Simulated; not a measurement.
# What a change does: geometry relaxation on NaBi

System: NaBi (P4/mmm, 2 atoms in the cell).
Method of run A: Kohn-Sham DFT of a periodic cell, BLYP, all-electron LAPW, scalar-relativistic, no spin polarisation.

The structure derives from a Materials Project entry. Text and figures count atoms from 1; the logs count them from 0 in places.

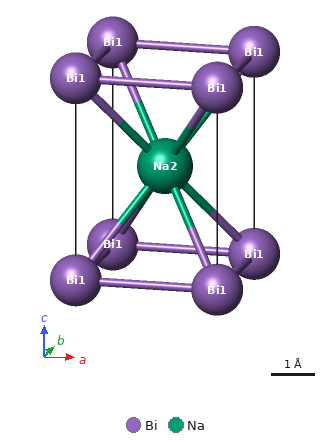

**Figure 1.** The input geometry (ball-and-stick view of the cell of the calculation, seen slightly off an axis; atoms are numbered from 1 in the order of the input). Near neighbours in the crystal (not all of them lie inside the picture): Bi has 4 Bi at 3.41 Å and 8 Na at 3.42 Å; Na has 8 Bi at 3.42 Å and 4 Na at 3.41 Å.

### Input, run A
```yaml
crystal:
  lattice:
    - [3.40520362, 0.0, 0.0]
    - [0.0, 3.40520362, 0.0]
    - [0.0, 0.0, 4.86713862]
  atoms:
    - { symbol: Bi, position: [0.0, 0.0, 0.0] }
    - { symbol: Na, position: [0.5, 0.5, 0.5] }
kpoints:
  mp_grid: { grid: [8, 8, 6] }
scf:
  occupations: { method: fermi_dirac, width: 0.05 }
hamiltonian:
  xc: blyp
  pseudopotentials: { kind: all_electron, lapw: { basis_error: 0.001 } }
output:
  forces: true
  stress: true
relax:
  f_tol: 0.005
  max_steps: 60
  cell: {}
```

Command:
```bash
dft run input.yaml --threads 1 --pin off --max-ram 3072MiB --backend cpu --events-out ev --progress --plain --runs-dir out
```

Hardware: 1 thread of Intel Xeon @ 2.50GHz (Skylake/Cascade Lake), 189 GiB of memory available, shared host.

### Output, shortened to warnings, some set-up lines, iterations and results (run A)
```
Basis set: ecut = 176.63549939452633 eV, 319 PW (Γ), exchange–correlation at level 2
Symmetry: 16 space group operations
k-points: 60 of 384
Initial density: superposition of atomic densities (chi_scale 0.1, normalization cell, long waves kept (reshape's long-wave potential 0.00 eV rms))
[...]
SCF iter   1: F=—  HF=-590158.483919 eV  |F-HF|=—  |Δ(HF+E_count)|=         —  Δρ=1.06e-2  dr2=1.66e-1  ethr=3.60e-4  ⟨swp⟩=2.8  Hψ=10775  notcnv=0
SCF iter   2: F=—  HF=-590158.440255 eV  |F-HF|=—  |Δ(HF+E_count)|=   4.37e-2  Δρ=1.44e-3  dr2=1.66e-3  ethr=3.61e-6  ⟨swp⟩=2.2  Hψ=8772  notcnv=0
SCF iter   3: F=—  HF=-590158.441897 eV  |F-HF|=—  |Δ(HF+E_count)|=         —  Δρ=4.68e-4  dr2=2.22e-4  ethr=3.61e-6  ⟨swp⟩=3.0  Hψ=5264  notcnv=0
SCF iter   4: F=—  HF=-590158.437624 eV  |F-HF|=—  |Δ(HF+E_count)|=   4.27e-3  Δρ=2.45e-4  dr2=4.86e-5  ethr=4.83e-7  ⟨swp⟩=2.3  Hψ=4944  notcnv=0
SCF iter   5: F=—  HF=-590158.437680 eV  |F-HF|=—  |Δ(HF+E_count)|=   5.59e-5  Δρ=6.28e-5  dr2=2.04e-6  ethr=1.06e-7  ⟨swp⟩=3.0  Hψ=5100  notcnv=0
[... 21 lines ...]
relax step   4: F+E_penalty+E_count = -590158.47579917 eV  Δ(F+E_penalty+E_count) = -4.255e-5 eV  max|allowed force component| = 4.930e-32 eV/Å  Δτ_max = 0.0000 Å  P = +0.004 …
SCF iter   1: F=—  HF=-590158.475798 eV  |F-HF|=—  |Δ(HF+E_count)|=         —  Δρ=2.44e-6  dr2=2.37e-9  ethr=1.23e-11  ⟨swp⟩=8.9  Hψ=14359  notcnv=0  reapply=53
SCF iter   2: F=-590158.475798 eV  HF=-590158.475798 eV  |F-HF|=4.59e-8  |Δ(HF+E_count)|=   1.45e-7  Δρ=6.10e-7  dr2=5.33e-10  ethr=5.16e-12  ⟨swp⟩=3.5  Hψ=5406  notcnv=0
SCF 5 converged in 2 iterations: F = -590158.475798 eV  dr2 = 5.33e-10
relax step   5: F+E_penalty+E_count = -590158.47579792 eV  Δ(F+E_penalty+E_count) = +1.245e-6 eV  max|allowed force component| = 7.858e-32 eV/Å  Δτ_max = 0.0000 Å  P = +0.004 …
basis re-selected at this cell: Δ(F+E_penalty+E_count) = +1.245e-6 eV, ΔP = +0.000 GPa vs the last step (what re-selecting the basis moved, after the strain that the cell walked since its last selection, with what the two solves' SCF thresholds leave and, on support functions, any second-order …
SCF converged after 2 iterations
Free energy (F): -590158.475798 eV
Harris-Foulkes:  -590158.475798 eV  (|F-HF|=4.59e-8)
Internal energy: -590158.467710 eV  (E = F + TS)
E sigma→0 (E₀):  -590158.471754 eV
Entropy (-TS):   -0.008088 eV (-4.044 meV/atom)
Fermi energy:    9.158063 eV
--- Per-component energies (eV) ---
  E_band       = -3001.755505
  E_kinetic    = 682522.229407
  E_xc         = -11228.943541
  E_electrostatic = -1261451.753575  (all electrons and nuclei)
  E_smearing   = -0.008088  (= −TS)
  E_closure    = 0.000000  (closes the sum)
  E_atoms      = -590153.666377  (free atoms, spherical and without spin; not in F)
  Σ components = -590158.475798   (vs F -590158.475798, Δ=0.00e0)
  Basis errors (estimates in eV, not in F): energy 1.6e-4 per atom: plane waves 1.2e-4 (6.0e-5 summed), levels above the bands 8.3e-51, relativity 9.3e-8, radial functions 4.4e-5, core shells 1.5e-9; eigenvalues (radial functions only) 2.2e-6; not estimated: angular momenta, meshes, grids; target …
--- Forces (eV/Å), atoms counted from 1 ---
  atom   1  Bi    -0.00000000    -0.00000000     0.00000000
  atom   2  Na     0.00000000     0.00000000     0.00000000
  max |Σ_I F_I| component: 1.39e-31 eV/Å
--- Stress (GPa, compression-positive) ---
        0.000511      -0.000000       0.000000
       -0.000000       0.000511       0.000000
        0.000000       0.000000       0.009663
  P = ⅓ Tr σ = 0.0036 GPa (0.036 kbar)
--- Relaxed structure (4 steps of the walk, 4 accepted, 1 SCFs on fresh bases) ---
  F+E_penalty+E_count = -590158.47579792 eV   max|allowed force component| = 7.858e-32 eV/Å   (the final SCF, on the basis selected at the relaxed cell)
  cell:  # Å, volume = 61.1514 Å³
    - [3.5222575409813524, 7.693833607867733e-34, -4.445326084545802e-33]
    - [8.548704008741926e-35, 3.5222575409813524, -5.9840928061193475e-34]
    - [-5.865055778165298e-33, -8.553206343157727e-34, 4.9290602805905905]
  atoms:
    - { symbol: Bi, position: [-2.8665848444118227e-35, 8.522428545139581e-35, 2.671655673697689e-35] }
[...]
```

The input of run B differs as follows (lines with − go, lines with + come):
```diff
+  dispersion: d4
-  f_tol: 0.005
+  f_tol: 0.02
```

Predict how the results change.

The total energies belong to different models, so their difference says nothing on which is more stable or more accurate. The volume per atom goes from 30.58 to 28.32 Å³. The SCF takes 17 iterations over all geometry steps against 21.

### Output, shortened to warnings, some set-up lines, iterations and results (run B)
```
Basis set: ecut = 176.63549939452633 eV, 319 PW (Γ), exchange–correlation at level 2
Symmetry: 16 space group operations
k-points: 60 of 384
Initial density: superposition of atomic densities (chi_scale 0.1, normalization cell, long waves kept (reshape's long-wave potential 0.00 eV rms))
[...]
SCF iter   1: F=—  HF=-590159.246414 eV  |F-HF|=—  |Δ(HF+E_count)|=         —  Δρ=1.06e-2  dr2=1.66e-1  ethr=3.60e-4  ⟨swp⟩=2.8  Hψ=10775  notcnv=0
SCF iter   2: F=—  HF=-590159.202749 eV  |F-HF|=—  |Δ(HF+E_count)|=   4.37e-2  Δρ=1.44e-3  dr2=1.66e-3  ethr=3.61e-6  ⟨swp⟩=2.2  Hψ=8772  notcnv=0
SCF iter   3: F=—  HF=-590159.204392 eV  |F-HF|=—  |Δ(HF+E_count)|=         —  Δρ=4.68e-4  dr2=2.22e-4  ethr=3.61e-6  ⟨swp⟩=3.0  Hψ=5264  notcnv=0
SCF iter   4: F=—  HF=-590159.200119 eV  |F-HF|=—  |Δ(HF+E_count)|=   4.27e-3  Δρ=2.45e-4  dr2=4.86e-5  ethr=4.83e-7  ⟨swp⟩=2.3  Hψ=4944  notcnv=0
SCF iter   5: F=—  HF=-590159.200175 eV  |F-HF|=—  |Δ(HF+E_count)|=   5.59e-5  Δρ=6.28e-5  dr2=2.04e-6  ethr=1.06e-7  ⟨swp⟩=3.0  Hψ=5100  notcnv=0
[... 15 lines ...]
relax step   3: F+E_penalty+E_count = -590159.20821849 eV  Δ(F+E_penalty+E_count) = -1.249e-3 eV  max|allowed force component| = 2.581e-32 eV/Å  Δτ_max = 0.0000 Å  P = -0.016 …
SCF iter   1: F=—  HF=-590159.208221 eV  |F-HF|=—  |Δ(HF+E_count)|=         —  Δρ=4.46e-6  dr2=7.07e-9  ethr=3.50e-11  ⟨swp⟩=9.0  Hψ=14665  notcnv=0  reapply=56
SCF iter   2: F=-590159.208221 eV  HF=-590159.208221 eV  |F-HF|=1.42e-8  |Δ(HF+E_count)|=   3.61e-7  Δρ=8.60e-7  dr2=6.53e-10  ethr=1.84e-12 (applied; sched 1.42e-12)  …
SCF 4 converged in 2 iterations: F = -590159.208221 eV  dr2 = 6.53e-10
relax step   4: F+E_penalty+E_count = -590159.20822115 eV  Δ(F+E_penalty+E_count) = -2.662e-6 eV  max|allowed force component| = 2.157e-32 eV/Å  Δτ_max = 0.0000 Å  P = -0.016 …
basis re-selected at this cell: Δ(F+E_penalty+E_count) = -2.662e-6 eV, ΔP = -0.000 GPa vs the last step (what re-selecting the basis moved, after the strain that the cell walked since its last selection, with what the two solves' SCF thresholds leave and, on support functions, any second-order …
SCF converged after 2 iterations
Free energy (F): -590159.208221 eV
Harris-Foulkes:  -590159.208221 eV  (|F-HF|=1.42e-8)
Internal energy: -590159.200994 eV  (E = F + TS)
E sigma→0 (E₀):  -590159.204608 eV
Entropy (-TS):   -0.007227 eV (-3.613 meV/atom)
Fermi energy:    10.154015 eV
--- Per-component energies (eV) ---
  E_band       = -2957.106327
  E_kinetic    = 682524.655691
  E_xc         = -11229.565430
  E_electrostatic = -1261453.528210  (all electrons and nuclei)
  E_disp       = -0.763045  (pairwise vdW)
  E_smearing   = -0.007227  (= −TS)
  E_closure    = 0.000000  (closes the sum)
  E_atoms      = -590153.666377  (free atoms, spherical and without spin; not in F)
  Σ components = -590159.208221   (vs F -590159.208221, Δ=0.00e0)
  Basis errors (estimates in eV, not in F): energy 1.8e-4 per atom: plane waves 1.3e-4 (6.8e-5 summed), levels above the bands 9.0e-53, relativity 7.7e-8, radial functions 4.5e-5, core shells 3.2e-9; eigenvalues (radial functions only) 3.0e-6; not estimated: angular momenta, meshes, grids; target …
--- Forces (eV/Å), atoms counted from 1 ---
  atom   1  Bi     0.00000000     0.00000000     0.00000000
  atom   2  Na     0.00000000     0.00000000     0.00000000
  max |Σ_I F_I| component: 5.55e-32 eV/Å
--- Stress (GPa, compression-positive) ---
       -0.014393      -0.000000      -0.000000
       -0.000000      -0.014393       0.000000
       -0.000000       0.000000      -0.019218
  P = ⅓ Tr σ = -0.0160 GPa (-0.160 kbar)
--- Relaxed structure (3 steps of the walk, 3 accepted, 1 SCFs on fresh bases) ---
  F+E_penalty+E_count = -590159.20822115 eV   max|allowed force component| = 2.157e-32 eV/Å   (the final SCF, on the basis selected at the relaxed cell)
  cell:  # Å, volume = 56.6415 Å³
    - [3.4554666190288854, -1.474651441507982e-33, -3.2485075233219314e-33]
    - [-1.816599601857659e-33, 3.4554666190288854, -1.5387667215735466e-33]
    - [-4.337697502601419e-33, -2.1993959168119868e-33, 4.74374442532097]
  atoms:
[...]
```

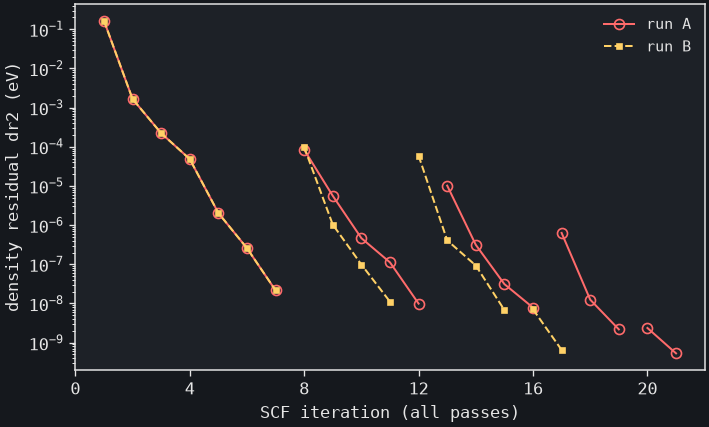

**Figure 2.** Convergence of the two runs: density residual dr2 against the SCF iteration. A break in a curve parts two SCF passes. Run A takes 21 iterations in all, and run B takes 17.

### The two runs side by side

```tsv
quantity	run A	run B
outcome	converged	converged
free energy per atom (eV)	−295079.2379	−295079.6041
energy per atom, smearing taken to zero (eV)	−295079.2359	−295079.6023
pressure (GPa)	0.00	−0.02
volume per atom (Å³)	30.58	28.32
largest force (eV/Å)	0.000	0.000
SCF iterations	21	17
irreducible k-points	60	60
wall time (shared host)	85 s	74 s
```

For both runs: Spin–orbit coupling is left out, which matters for Bi.
